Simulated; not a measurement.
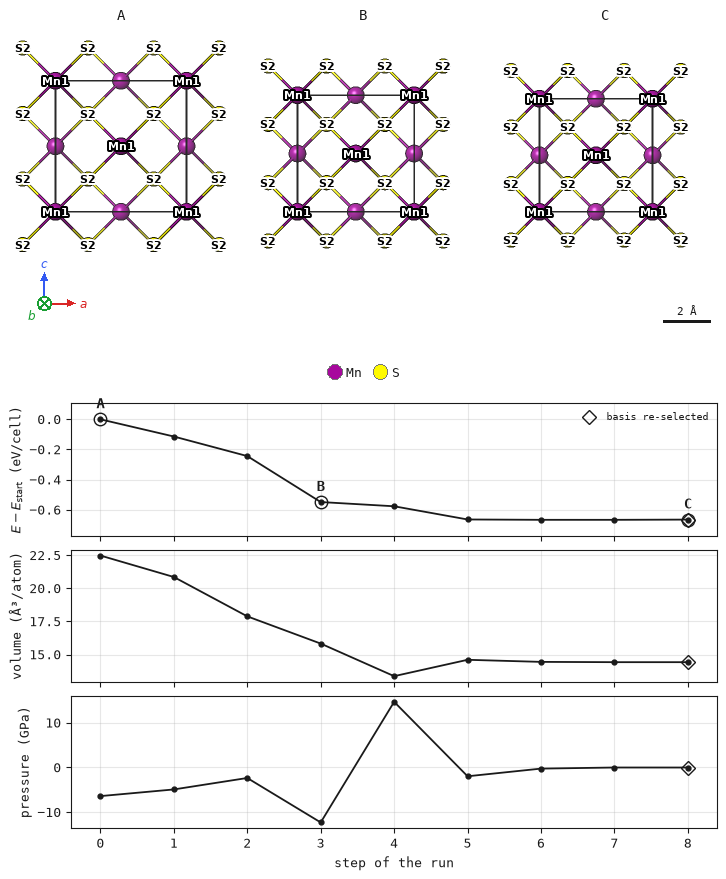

Frames of a relaxation of crystalline MnS (set up in F-43m), marked on the history of the run. The picture is a ball-and-stick view of the conventional cell (4 times the calculation's cell), seen along the b axis. Lengths and directions refer to the drawn axes.

Case: relaxed again under DFT LDA, scalar-relativistic, plane waves, PAW.

Computed with an electronic-structure code, DFT LDA, scalar-relativistic, plane waves, PAW. Settings: plane-wave cutoff 420 eV; k-point mesh 14 × 14 × 14; occupations gaussian; smearing width 0.1 eV; collinear spin; cell and atoms relaxed; force threshold 0.005 eV/Å; at most 50 steps.

Question: What happens along the run?

Answer: The atoms keep their places relative to the cell (all moves are under 0.005 Å). The drawn cell changes as follows: a = b = c 5.644 → 4.868 Å (−13.8 %); the volume changes by −35.8 %. Among the contacts that change: Mn1–S2 2.444 → 2.108 Å. The space group stays F-43m (No. 216). The energy falls by 0.665 eV per cell of the calculation in 7 accepted moves (8 points after the start). All forces vanish by symmetry, so only the cell relaxes. The pressure goes from −6.40 to −0.01 GPa. At 1 point the geometry stayed and the basis and grid were re-selected for the new cell (energy shift of 1.6 meV per cell of the calculation at most each time). The program noted that the starting moments weren't kept. The run took 3.3 min on 1 thread of Arm Neoverse V2 (shared host), peak memory 0.51 GiB. Energy changes below include the shifts from bases selected anew. From step 0 to 3: volume −29.6 %, energy −0.548 eV per cell of the calculation. From step 3 to 8: volume −8.9 %, energy −0.116 eV per cell of the calculation.
